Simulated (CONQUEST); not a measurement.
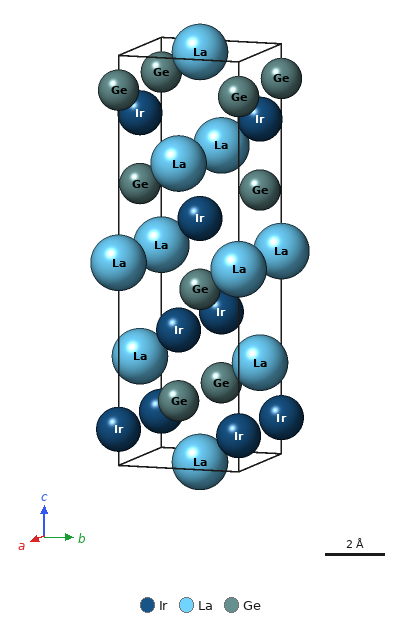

*The input geometry (spheres-only view of the cell of the calculation, seen slightly off an axis).*

Run report: LaGeIr, single-point calculation

- system: LaGeIr (I4₁md, 12 atoms in the cell)
- method: Kohn-Sham DFT of a periodic cell, PBE, PseudoDojo NC PBE, no spin polarisation (CONQUEST 1.3)

The structure derives from a Materials Project entry.

## Input
```
IO.Title LaGeIr
IO.Coordinates coords.dat
IO.FractionalAtomicCoords T
IO.Iprint 2
IO.Iprint_init 1
General.NumberOfSpecies 3
General.PseudopotentialType hamann
AtomMove.TypeOfRun static
AtomMove.FullStress T
Grid.GridCutoff 120
DM.SolutionMethod diagon
Diag.MPMesh T
Diag.GammaCentred T
Diag.MPMeshX 6
Diag.MPMeshY 6
Diag.MPMeshZ 2
Diag.kT 0.00183747
minE.SCTolerance 1e-6
SC.MaxIters 100
IO.AtomChargeOutput T
SC.KerkerPreCondition T
SC.KerkerFactor 0.3
SC.LinearMixingFactor 0.3
IO.DumpChargeDensity T
IO.DumpESPot T
%block ChemicalSpeciesLabel
1 192.220 Ir
2 138.910 La
3 72.610 Ge
%endblock
```

Machine: 1 thread of AMD EPYC (Zen 5), 16 GiB of memory available, shared host.

Run as:
```bash
OMP_NUM_THREADS=1 Conquest
```

## Output
```
Simulation cell dimensions:     8.2671 a0 x     8.2671 a0 x    26.9003 a0

      Atomic coordinates (a0)
         Atom         X         Y         Z  Species
            1    0.0000    0.0000    2.3725        1
            2    4.1336    4.1336   15.8226        1
            3    0.0000    4.1336    9.0975        1
            4    4.1336    0.0000   22.5477        1
            5    0.0000    0.0000   13.2977        2
            6    4.1336    4.1336   26.7478        2
            7    0.0000    4.1336   20.0227        2
            8    4.1336    0.0000    6.5726        2
            9    0.0000    0.0000   24.6265        3
           10    4.1336    4.1336   11.1763        3
           11    0.0000    4.1336    4.4513        3
           12    4.1336    0.0000   17.9014        3

         Monkhorst-Pack mesh:   6 x   6 x   2 gamma-centred
        This calculation includes non-local pseudopotentials,
         with a maximum core radius of      9.40181504

    Job title: LaGeIr
    Job to be run: static calculation

    Ground state search:
      Support functions represented with PAO basis
      1:1 PAO to SF mapping
      Non-spin-polarised electrons
      Solving for the K matrix using diagonalisation
      Using Fermi-Dirac smearing

    Integration grid size:     48 x   48 x  144

    Integration grid spacing:  0.172 a0 x 0.172 a0 x 0.187 a0

    Number of species:  3
    --------------------------------------------------------
    |   #  mass (au)  Charge (e)  SF Rad (a0)  NSF  Label  |
    --------------------------------------------------------
    |   1    192.220      17.000        7.472   19  Ir     |
    |   2    138.910      11.000        9.714   19  La     |
    |   3     72.610      14.000        7.285   18  Ge     |
    --------------------------------------------------------
          SCF tolerance:                 0.00000100
          SCF iterations:               100

    The functional used will be GGA PBE96

           radial cut-off to be used is taken to be max PAO cut-off radius for this species:    7.127822

           greatest ang. mom. for making density from PAOs:  2

           radial cut-off to be used is taken to be max PAO cut-off radius for this species:    9.401815

           greatest ang. mom. for making density from PAOs:  2

           radial cut-off to be used is taken to be max PAO cut-off radius for this species:    7.094792

           greatest ang. mom. for making density from PAOs:  2
    Minimum blocs/proc is     5184. Maximum blocs/proc is     5184
    set_atom_dens: In set_atomic_density, electrons :     168.000000000000
 matrix_size & matrix_size_padH =          224         224

    Screened ion int: energy:    -721.119774402631 Ha

    new_SC_potl: Starting.  Tolerance:  0.10000E-05

    PulayMixSC: Starting Pulay mixing, A_up =  0.300 A_dn =  0.300
    PulayMixSC: Spin non-polarised calculation.
    PulayMixSC: with Kerker preconditioning, q0 =  0.300
          Harris-Foulkes Energy            :      -958.574696780894669 Ha
          GroundState Energy (E-(1/2)TS)   :      -958.575461723739522 Ha
          Free Energy (E-TS)               :      -958.576226666584489 Ha
          DFT Total Energy                 :      -958.255246588607179 Ha
          Total number of electrons        :       167.999999999998437
    PulayMixSC: Pulay iteration     1 residual:              0.10691E-02
          Harris-Foulkes Energy            :      -958.541193324296955 Ha
          GroundState Energy (E-(1/2)TS)   :      -958.541890278125265 Ha
          Free Energy (E-TS)               :      -958.542587231953576 Ha
          DFT Total Energy                 :      -958.371453822072340 Ha
          Total number of electrons        :       168.000079818402952
    PulayMixSC: Pulay iteration     2 residual:              0.78564E-03
          Harris-Foulkes Energy            :      -958.504384109993339 Ha
          GroundState Energy (E-(1/2)TS)   :      -958.505049820725390 Ha
          Free Energy (E-TS)               :      -958.505715531457440 Ha
          DFT Total Energy                 :      -958.481553764006321 Ha
          Total number of electrons        :       168.000238670604119
    PulayMixSC: Pulay iteration     3 residual:              0.41368E-03
          Harris-Foulkes Energy            :      -958.493058700305937 Ha
          GroundState Energy (E-(1/2)TS)   :      -958.493804236771439 Ha
          Free Energy (E-TS)               :      -958.494549773237054 Ha
          DFT Total Energy                 :      -958.482673570715065 Ha
          Total number of electrons        :       168.000291243737649
    PulayMixSC: Pulay iteration     4 residual:              0.18355E-03
          Harris-Foulkes Energy            :      -958.491748885671313 Ha
          GroundState Energy (E-(1/2)TS)   :      -958.492497713316084 Ha
          Free Energy (E-TS)               :      -958.493246540960854 Ha
          DFT Total Energy                 :      -958.488457878876147 Ha
          Total number of electrons        :       168.000302558748473
    PulayMixSC: Pulay iteration     5 residual:              0.11751E-03
          Harris-Foulkes Energy            :      -958.490713861841641 Ha
          GroundState Energy (E-(1/2)TS)   :      -958.491488336000430 Ha
          Free Energy (E-TS)               :      -958.492262810159218 Ha
          DFT Total Energy                 :      -958.490530604964761 Ha
          Total number of electrons        :       168.000265024483269
    PulayMixSC: Pulay iteration     6 residual:              0.39027E-04
          Harris-Foulkes Energy            :      -958.490663968514355 Ha
          GroundState Energy (E-(1/2)TS)   :      -958.491444174382195 Ha
          Free Energy (E-TS)               :      -958.492224380250150 Ha
          DFT Total Energy                 :      -958.490509463344210 Ha
          Total number of electrons        :       168.000271952119192
    PulayMixSC: Pulay iteration     7 residual:              0.34831E-04
          Harris-Foulkes Energy            :      -958.490600566966805 Ha
          GroundState Energy (E-(1/2)TS)   :      -958.491387074485374 Ha
          Free Energy (E-TS)               :      -958.492173582003943 Ha
          DFT Total Energy                 :      -958.490585820853198 Ha
          Total number of electrons        :       168.000282261174647
    PulayMixSC: Pulay iteration     8 residual:              0.11091E-04
          Harris-Foulkes Energy            :      -958.490595203629823 Ha
          GroundState Energy (E-(1/2)TS)   :      -958.491383452499008 Ha
          Free Energy (E-TS)               :      -958.492171701368193 Ha
          DFT Total Energy                 :      -958.490585104196384 Ha
          Total number of electrons        :       168.000282084297538
    PulayMixSC: Pulay iteration     9 residual:              0.92473E-05
          Harris-Foulkes Energy            :      -958.490590842234269 Ha
          GroundState Energy (E-(1/2)TS)   :      -958.491380609634234 Ha
          Free Energy (E-TS)               :      -958.492170377034199 Ha
          DFT Total Energy                 :      -958.490583956405089 Ha
          Total number of electrons        :       168.000281557802367
    PulayMixSC: Pulay iteration    10 residual:              0.74135E-05
          Harris-Foulkes Energy            :      -958.490584903757053 Ha
          GroundState Energy (E-(1/2)TS)   :      -958.491375901339097 Ha
          Free Energy (E-TS)               :      -958.492166898921255 Ha
          DFT Total Energy                 :      -958.490584231802814 Ha
          Total number of electrons        :       168.000279047524003
    PulayMixSC: Pulay iteration    11 residual:              0.18708E-05
          Harris-Foulkes Energy            :      -958.490584644407477 Ha
          GroundState Energy (E-(1/2)TS)   :      -958.491375768388480 Ha
          Free Energy (E-TS)               :      -958.492166892369482 Ha
          DFT Total Energy                 :      -958.490584157076910 Ha
          Total number of electrons        :       168.000278950214380
    PulayMixSC: Pulay iteration    12 residual:              0.16036E-05
          Harris-Foulkes Energy            :      -958.490583129324818 Ha
          GroundState Energy (E-(1/2)TS)   :      -958.491374853911566 Ha
          Free Energy (E-TS)               :      -958.492166578498313 Ha
          DFT Total Energy                 :      -958.490583115139543 Ha
          Total number of electrons        :       168.000279274768872
    PulayMixSC: Pulay iteration    13 residual:              0.47764E-06
    PulayMixSC: Reached SCF tolerance of  0.47764E-06 after     13 iterations
      | Number of electrons      =       168.000279
      |* band energy as 2Tr[K.H] =      -175.677607754393762 Ha
      |  screened ion-ion energy =      -721.119774402630924 Ha
      |  Ha correction           =         0.991256434368748 Ha
      |  XC correction           =       -62.684459795023045 Ha
      | GS Energy as E-(1/2)TS   =      -958.491374853911566 Ha
      | Free Energy as E-TS      =      -958.492166578498313 Ha
      |* Harris-Foulkes energy   =      -958.490583129324818 Ha
      |* DFT total energy        =      -958.490583115139543 Ha
      |  estimated accuracy      =        -0.000000014185275 Ha

    force: Forces on atoms (Ha/a0)
    force:  Atom   X              Y              Z
    force:     1  -0.0000000000   0.0000000000  -0.0041515670
    force:     2  -0.0000000000   0.0000000000  -0.0041515670
    force:     3  -0.0000000000   0.0000000000  -0.0041515670
    force:     4   0.0000000000   0.0000000000  -0.0041515670
    force:     5  -0.0000000000   0.0000000000   0.0041863237
    force:     6   0.0000000000  -0.0000000000   0.0041863237
    force:     7  -0.0000000000  -0.0000000000   0.0041863237
    force:     8   0.0000000000  -0.0000000000   0.0041863237
    force:     9  -0.0000000000   0.0000000000   0.0002440989
    force:    10  -0.0000000000  -0.0000000000   0.0002440989
    force:    11  -0.0000000000   0.0000000000   0.0002440989
    force:    12  -0.0000000000  -0.0000000000   0.0002440989

    force: Maximum force :        0.00418632(Ha/a0) on atom         7 in z direction
    force: Force Residual:        0.00340688 Ha/a0
    force: Total stress:         -5.09576229     0.00000000     0.00000000 GPa
                             0.00000000    -5.09576229    -0.00000000
                             0.00000000    -0.00000000    -6.12045976
    force: Average pressure:      5.43732811 GPa

    force: Finished force
    get_E_and_F: Change in energy during last step of electronic optimisation:  0.15151E-05

    BIBLIOGRAPHY: Please consider citing the following references in the conquest.bib file

    CONQUEST:         Bowler2002pt, Miyazaki2004, Nakata2020
    Basis:            Bowler2019
    DM:               Bowler:2006xr
    Pseudopotentials: Hamann2013, Bowler2019
    XC functional:    Perdew1996
```

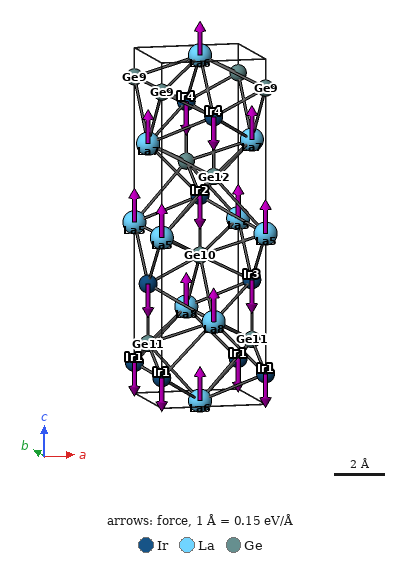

*Forces on the atoms as pink arrows (ball-and-stick view of the cell of the calculation, seen slightly off an axis; atoms are numbered from 1 in the order of the input); the smallest are left out.*

The largest act on all 4 La atoms (0.22 eV/Å); all 4 Ir atoms (0.21 eV/Å). The geometry is not a stationary point of this energy.

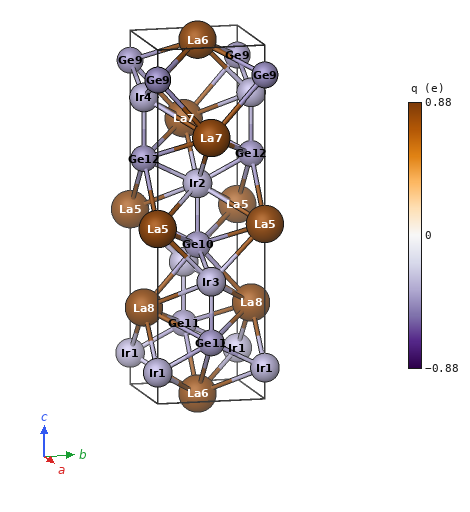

*Mulliken charges, as the colour of each atom (ball-and-stick view of the cell of the calculation, seen slightly off an axis; atoms are numbered from 1 in the order of the input).*

By element: Ir −0.37, La +0.84 and Ge −0.47 e.

## Key numbers

```tsv
quantity	value
outcome	converged
space group (tolerance 0.01 Å)	I4₁md (109)
electrons treated	168
free energy	−26081.9006 eV
Fermi energy	−6.225 eV
gap on the k-point mesh	none (metallic)
pressure	5.44 GPa
largest force (length of the vector)	0.215 eV/Å
wall time	4.1 min
peak memory	3.7 GiB
```

Spin–orbit coupling is left out, which matters for Ir. The cell is under a pressure of 5.4 GPa at this level, so it is not at its volume of zero pressure.
